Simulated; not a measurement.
# CoC$_{4}$N$_{6}$: field-gradient calculation (part 2 of 2)

The same run, continued: CoC$_{4}$N$_{6}$ (Pnnm, 22 atoms in the cell); DFT, PBE, plane waves, PAW, spin-polarised; cutoff 420 eV, 5×4×4 k-mesh, Fermi–Dirac smearing of 0.02 eV, collinear spins. The structure derives from an entry of the Crystallography Open Database. Some settings of this run were made unusual or wrong on purpose.

Geometry of the input (Å; fractional positions):
```
5.9748  0.0000  0.0000
0.0000  7.0433  0.0000
0.0000  0.0000  7.4039
Co 0.0000  0.0000  0.0000
Co 0.5000  0.5000  0.5000
C  0.2644  0.8481  0.6526
C  0.7356  0.1519  0.6526
C  0.2356  0.3481  0.8474
C  0.7644  0.6519  0.8474
C  0.7356  0.1519  0.3474
C  0.2644  0.8481  0.3474
C  0.7644  0.6519  0.1526
C  0.2356  0.3481  0.1526
N  0.2089  0.9047  0.7921
N  0.7911  0.0953  0.7921
N  0.2911  0.4047  0.7079
N  0.7089  0.5953  0.7079
N  0.7911  0.0953  0.2079
N  0.2089  0.9047  0.2079
N  0.7089  0.5953  0.2921
N  0.2911  0.4047  0.2921
N  0.1620  0.2725  0.0000
N  0.8380  0.7275  0.0000
N  0.3380  0.7725  0.5000
N  0.6620  0.2275  0.5000
```

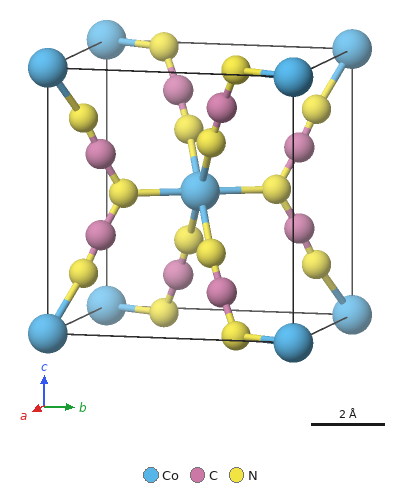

Figure 1. The input geometry (ball-and-stick view of the cell of the calculation, seen slightly off an axis).

### Output, continued
```
--- PAW observables at the nuclei: V_zz in 10²¹ V/m², potentials from the cell's mean, atoms counted from 1 ---
  atom   1  Co V_zz =   -12.710405   η = 0.8518   by run symmetry: allowed   C_q = -129.0812 MHz
            electrostatic potential = -3376.566311 V   contact ρ = 114674.207708 e/Å³   contact ρ_s (e/Å³): all electrons -3.014360, valence +3.652073
  atom   2  Co V_zz =   -12.710405   η = 0.8518   by run symmetry: allowed   C_q = -129.0812 MHz
            electrostatic potential = -3376.566311 V   contact ρ = 114674.207708 e/Å³   contact ρ_s (e/Å³): all electrons -3.014360, valence +3.652073
  atom   3  C  V_zz =    -1.961566   η = 0.0237   by run symmetry: allowed
            electrostatic potential = -408.124414 V   contact ρ = 868.798585 e/Å³   contact ρ_s (e/Å³): all electrons +0.159518, valence +0.151320
  atom   4  C  V_zz =    -1.961566   η = 0.0237   by run symmetry: allowed
            electrostatic potential = -408.124414 V   contact ρ = 868.798585 e/Å³   contact ρ_s (e/Å³): all electrons +0.159518, valence +0.151320
  atom   5  C  V_zz =    -1.961566   η = 0.0237   by run symmetry: allowed
            electrostatic potential = -408.124414 V   contact ρ = 868.798585 e/Å³   contact ρ_s (e/Å³): all electrons +0.159518, valence +0.151320
  atom   6  C  V_zz =    -1.961566   η = 0.0237   by run symmetry: allowed
            electrostatic potential = -408.124414 V   contact ρ = 868.798585 e/Å³   contact ρ_s (e/Å³): all electrons +0.159518, valence +0.151320
  atom   7  C  V_zz =    -1.961566   η = 0.0237   by run symmetry: allowed
            electrostatic potential = -408.124414 V   contact ρ = 868.798585 e/Å³   contact ρ_s (e/Å³): all electrons +0.159518, valence +0.151320
  atom   8  C  V_zz =    -1.961566   η = 0.0237   by run symmetry: allowed
            electrostatic potential = -408.124414 V   contact ρ = 868.798585 e/Å³   contact ρ_s (e/Å³): all electrons +0.159518, valence +0.151320
  atom   9  C  V_zz =    -1.961566   η = 0.0237   by run symmetry: allowed
            electrostatic potential = -408.124414 V   contact ρ = 868.798585 e/Å³   contact ρ_s (e/Å³): all electrons +0.159518, valence +0.151320
  atom  10  C  V_zz =    -1.961566   η = 0.0237   by run symmetry: allowed
            electrostatic potential = -408.124414 V   contact ρ = 868.798585 e/Å³   contact ρ_s (e/Å³): all electrons +0.159518, valence +0.151320
  atom  11  N  V_zz =    -3.276302   η = 0.9032   by run symmetry: allowed   C_q = -1.6193 MHz
            electrostatic potential = -508.740125 V   contact ρ = 1416.377226 e/Å³   contact ρ_s (e/Å³): all electrons +0.938350, valence +0.987428
  atom  12  N  V_zz =    -3.276302   η = 0.9032   by run symmetry: allowed   C_q = -1.6193 MHz
            electrostatic potential = -508.740125 V   contact ρ = 1416.377226 e/Å³   contact ρ_s (e/Å³): all electrons +0.938350, valence +0.987428
  atom  13  N  V_zz =    -3.276302   η = 0.9032   by run symmetry: allowed   C_q = -1.6193 MHz
            electrostatic potential = -508.740125 V   contact ρ = 1416.377226 e/Å³   contact ρ_s (e/Å³): all electrons +0.938350, valence +0.987428
  atom  14  N  V_zz =    -3.276302   η = 0.9032   by run symmetry: allowed   C_q = -1.6193 MHz
            electrostatic potential = -508.740125 V   contact ρ = 1416.377226 e/Å³   contact ρ_s (e/Å³): all electrons +0.938350, valence +0.987428
  atom  15  N  V_zz =    -3.276302   η = 0.9032   by run symmetry: allowed   C_q = -1.6193 MHz
            electrostatic potential = -508.740125 V   contact ρ = 1416.377226 e/Å³   contact ρ_s (e/Å³): all electrons +0.938350, valence +0.987428
  atom  16  N  V_zz =    -3.276302   η = 0.9032   by run symmetry: allowed   C_q = -1.6193 MHz
            electrostatic potential = -508.740125 V   contact ρ = 1416.377226 e/Å³   contact ρ_s (e/Å³): all electrons +0.938350, valence +0.987428
  atom  17  N  V_zz =    -3.276302   η = 0.9032   by run symmetry: allowed   C_q = -1.6193 MHz
            electrostatic potential = -508.740125 V   contact ρ = 1416.377226 e/Å³   contact ρ_s (e/Å³): all electrons +0.938350, valence +0.987428
  atom  18  N  V_zz =    -3.276302   η = 0.9032   by run symmetry: allowed   C_q = -1.6193 MHz
            electrostatic potential = -508.740125 V   contact ρ = 1416.377226 e/Å³   contact ρ_s (e/Å³): all electrons +0.938350, valence +0.987428
  atom  19  N  V_zz =    +7.713555   η = 0.8002   by run symmetry: allowed   C_q = +3.8123 MHz
            electrostatic potential = -506.862928 V   contact ρ = 1411.856268 e/Å³   contact ρ_s (e/Å³): all electrons +0.822115, valence +0.869441
  atom  20  N  V_zz =    +7.713555   η = 0.8002   by run symmetry: allowed   C_q = +3.8123 MHz
            electrostatic potential = -506.862928 V   contact ρ = 1411.856268 e/Å³   contact ρ_s (e/Å³): all electrons +0.822115, valence +0.869441
  atom  21  N  V_zz =    +7.713555   η = 0.8002   by run symmetry: allowed   C_q = +3.8123 MHz
            electrostatic potential = -506.862928 V   contact ρ = 1411.856268 e/Å³   contact ρ_s (e/Å³): all electrons +0.822115, valence +0.869441
  atom  22  N  V_zz =    +7.713555   η = 0.8002   by run symmetry: allowed   C_q = +3.8123 MHz
            electrostatic potential = -506.862928 V   contact ρ = 1411.856268 e/Å³   contact ρ_s (e/Å³): all electrons +0.822115, valence +0.869441
--- Band table (eV; the first three rows and the last of 54) ---
  k-point 0 ↑: bands = ["-93.8517", "-93.8517", "-57.6142", "-57.6142", "-57.1369", "-57.1368", "-56.5583", "-56.5583", "-17.3955", "-17.2371", "-17.2248", "-17.2126", "-15.6588", "-15.4551", "-15.4314", "-15.4248", "-14.9967", "-14.9021", "-14.8277", "-14.7965", "-8.9090", "-8.7678", "-8.7351", "-8.6492", "-5.3522", "-5.1272", "-4.4454", "-4.1774", "-4.0935", "-4.0693", "-3.8603", "-3.5308", "-3.5249", "-3.4571", "-3.4508", "-3.2422", "-3.0659", "-2.9500", "-2.6794", "-2.6447", "-1.9537", "-1.8086", "-1.7604", "-1.5340", "-1.3646", "-1.2703", "-1.2540", "-0.9767", "-0.9722", "-0.7224", "-0.6781", "-0.3150", "-0.3044", "-0.1197", "0.7465", "0.7541", "0.8966", "0.9923", "1.0370", "1.1470", "1.2134", "1.3911", "1.9380", "2.0199", "2.0491", "2.0524", "6.3761", "6.6747", "6.8540", "7.0087", "7.0462", "7.1470", "7.2165", "7.3879", "7.5500", "7.6766", "7.8488", "8.0520", "8.3705", "8.9576", "8.9691", "9.0714", "9.1448", "9.1865", "9.5875", "9.6884", "9.7047", "11.2836", "11.6343"]
  k-point 1 ↑: bands = ["-93.8517", "-93.8517", "-57.6142", "-57.6142", "-57.1369", "-57.1369", "-56.5583", "-56.5583", "-17.3708", "-17.2499", "-17.2328", "-17.2153", "-15.6474", "-15.5052", "-15.4384", "-15.4335", "-14.9613", "-14.8920", "-14.8152", "-14.7934", "-8.8906", "-8.7644", "-8.7412", "-8.7081", "-5.2650", "-5.0950", "-4.3795", "-4.1209", "-4.0827", "-3.9995", "-3.8660", "-3.5733", "-3.5371", "-3.4572", "-3.4427", "-3.4015", "-3.1522", "-3.0171", "-2.8254", "-2.7345", "-1.9819", "-1.8280", "-1.6229", "-1.5636", "-1.3647", "-1.2528", "-1.0883", "-1.0021", "-0.7656", "-0.7621", "-0.7595", "-0.2638", "-0.2273", "-0.0876", "0.5498", "0.7046", "0.8234", "0.8971", "1.1524", "1.3249", "1.3795", "1.4007", "1.8947", "1.9846", "2.0337", "2.0542", "6.5391", "6.5795", "6.8481", "6.8957", "6.9548", "7.3127", "7.3373", "7.3571", "7.4115", "7.4609", "7.7900", "7.8143", "8.0697", "8.2175", "9.2518", "9.2573", "9.2630", "9.3904", "9.9207", "9.9343", "10.3945", "11.5401", "11.6099"]
  k-point 2 ↑: bands = ["-93.8517", "-93.8517", "-57.6142", "-57.6142", "-57.1369", "-57.1369", "-56.5583", "-56.5583", "-17.3105", "-17.3105", "-17.2232", "-17.2232", "-15.5943", "-15.5943", "-15.4436", "-15.4436", "-14.9053", "-14.9053", "-14.7966", "-14.7966", "-8.8193", "-8.8193", "-8.7541", "-8.7541", "-5.1188", "-5.1188", "-4.2315", "-4.2315", "-3.9104", "-3.9104", "-3.7897", "-3.7897", "-3.5746", "-3.5746", "-3.4175", "-3.4175", "-3.1785", "-3.1785", "-2.8703", "-2.8703", "-1.9438", "-1.9438", "-1.5702", "-1.5702", "-1.2274", "-1.2274", "-0.9945", "-0.9945", "-0.8407", "-0.8407", "-0.3558", "-0.3558", "-0.1634", "-0.1634", "0.5006", "0.5006", "0.9940", "0.9940", "1.1549", "1.1549", "1.4861", "1.4861", "1.8809", "1.8809", "2.0855", "2.0855", "6.6071", "6.6071", "6.9333", "6.9333", "6.9520", "6.9520", "7.3683", "7.3683", "7.4752", "7.4752", "7.6354", "7.6354", "7.7739", "7.7739", "9.3967", "9.3967", "9.4914", "9.4914", "10.3181", "10.3181", "11.1202", "11.1202", "11.1403"]
  k-point 26 ↓: bands = ["-90.7107", "-90.7107", "-54.2253", "-54.2253", "-54.0493", "-54.0493", "-53.8351", "-53.8351", "-17.2144", "-17.2144", "-17.1987", "-17.1987", "-15.5124", "-15.5124", "-15.4116", "-15.4116", "-14.8125", "-14.8125", "-14.7348", "-14.7348", "-8.7666", "-8.7666", "-8.7257", "-8.7257", "-5.0051", "-5.0051", "-4.1160", "-4.1160", "-3.7597", "-3.7597", "-3.4816", "-3.4816", "-3.3144", "-3.3144", "-2.9367", "-2.9367", "-2.8709", "-2.8709", "-2.7210", "-2.7210", "-1.7046", "-1.7046", "-1.5222", "-1.5222", "-1.2104", "-1.2104", "-0.8396", "-0.8396", "-0.5632", "-0.5632", "0.0213", "0.0213", "0.8569", "0.8569", "1.1184", "1.1184", "2.4783", "2.4783", "2.6074", "2.6074", "3.1361", "3.1361", "4.4221", "4.4221", "4.9879", "4.9879", "6.6967", "6.6967", "7.0306", "7.0306", "7.4225", "7.4225", "7.5504", "7.5504", "7.6090", "7.6090", "7.8961", "7.8961", "8.4944", "8.4944", "9.1604", "9.1604", "9.5638", "9.5638", "9.6245", "9.6245", "10.5533", "10.5533", "11.3272"]
--- Löwdin populations: 22 sites ---
  site symbol       q [e]    m [muB]
     0     Co     15.8116     2.5172
     1     Co     15.8116     2.5172
     2      C      3.6527    -0.0100
     3      C      3.6527    -0.0100
     4      C      3.6527    -0.0100
     5      C      3.6527    -0.0100
     6      C      3.6527    -0.0100
     7      C      3.6527    -0.0100
     8      C      3.6527    -0.0100
     9      C      3.6527    -0.0100
    10      N      5.3115     0.0898
    11      N      5.3115     0.0898
    12      N      5.3115     0.0898
    13      N      5.3115     0.0898
    14      N      5.3115     0.0898
    15      N      5.3115     0.0898
    16      N      5.3115     0.0898
    17      N      5.3115     0.0898
    18      N      5.3362     0.0767
    19      N      5.3362     0.0767
    20      N      5.3362     0.0767
    21      N      5.3362     0.0767
  spilling = 0.010464 (of n_electrons = 126.000000)
```

### File populations.tsv
```
# site	symbol	l	j	q_up	q_dn
# orbitals = lowdin
# n_electrons = 126.000000
# spilling = 0.010464
0	Co	0_3S	-	0.994854	0.995177
0	Co	0_4S	-	0.240954	0.232678
0	Co	1_3P	-	2.998241	2.998049
0	Co	2_3D	-	4.930333	2.421315
1	Co	0_3S	-	0.994854	0.995177
1	Co	0_4S	-	0.240954	0.232678
1	Co	1_3P	-	2.998241	2.998049
1	Co	2_3D	-	4.930333	2.421315
2	C	0_2S	-	0.420133	0.419970
2	C	1_2P	-	1.401241	1.411372
3	C	0_2S	-	0.420133	0.419970
3	C	1_2P	-	1.401241	1.411372
4	C	0_2S	-	0.420133	0.419970
4	C	1_2P	-	1.401241	1.411372
5	C	0_2S	-	0.420133	0.419970
5	C	1_2P	-	1.401241	1.411372
6	C	0_2S	-	0.420133	0.419970
6	C	1_2P	-	1.401241	1.411372
7	C	0_2S	-	0.420133	0.419970
7	C	1_2P	-	1.401241	1.411372
8	C	0_2S	-	0.420133	0.419970
8	C	1_2P	-	1.401241	1.411372
9	C	0_2S	-	0.420133	0.419970
9	C	1_2P	-	1.401241	1.411372
10	N	0_2S	-	0.729651	0.700927
10	N	1_2P	-	1.970981	1.909903
11	N	0_2S	-	0.729651	0.700927
11	N	1_2P	-	1.970981	1.909903
12	N	0_2S	-	0.729651	0.700927
12	N	1_2P	-	1.970981	1.909903
13	N	0_2S	-	0.729651	0.700927
13	N	1_2P	-	1.970981	1.909903
14	N	0_2S	-	0.729651	0.700927
14	N	1_2P	-	1.970981	1.909903
15	N	0_2S	-	0.729651	0.700927
15	N	1_2P	-	1.970981	1.909903
16	N	0_2S	-	0.729651	0.700927
16	N	1_2P	-	1.970981	1.909903
17	N	0_2S	-	0.729651	0.700927
17	N	1_2P	-	1.970981	1.909903
18	N	0_2S	-	0.636794	0.616795
18	N	1_2P	-	2.069664	2.012980
19	N	0_2S	-	0.636794	0.616795
19	N	1_2P	-	2.069664	2.012980
20	N	0_2S	-	0.636794	0.616795
20	N	1_2P	-	2.069664	2.012980
21	N	0_2S	-	0.636794	0.616795
21	N	1_2P	-	2.069664	2.012980
```

### Outcome

- outcome: converged
- space group (tolerance 0.01 Å): Pnnm (58)
- electrons treated: 126
- free energy: −16858.7096 eV
- Fermi energy: 2.810 eV
- net moment of the cell: 6.00 μB
- integrated absolute moment: 6.22 μB
- pressure: 2.03 GPa
- field gradient V_zz (10²¹ V/m²): Co −12.71, Co −12.71, C −1.96, C −1.96, C −1.96, C −1.96, C −1.96, C −1.96 (the first 8 of 22 sites)
- largest force (length of the vector): 1.898 eV/Å
- hardware: 2 threads of Arm Neoverse V2, 128 GiB of memory available, shared host
- wall time: 2.2 min (CPU time 4.4 min)
- peak memory: 1.4 GiB

### Notes

The input was spoiled on purpose: a spin that needn't suit the system (`magnetization`). It hardly changed the energy here: the run converged to that of the sound run within 1 meV per atom.
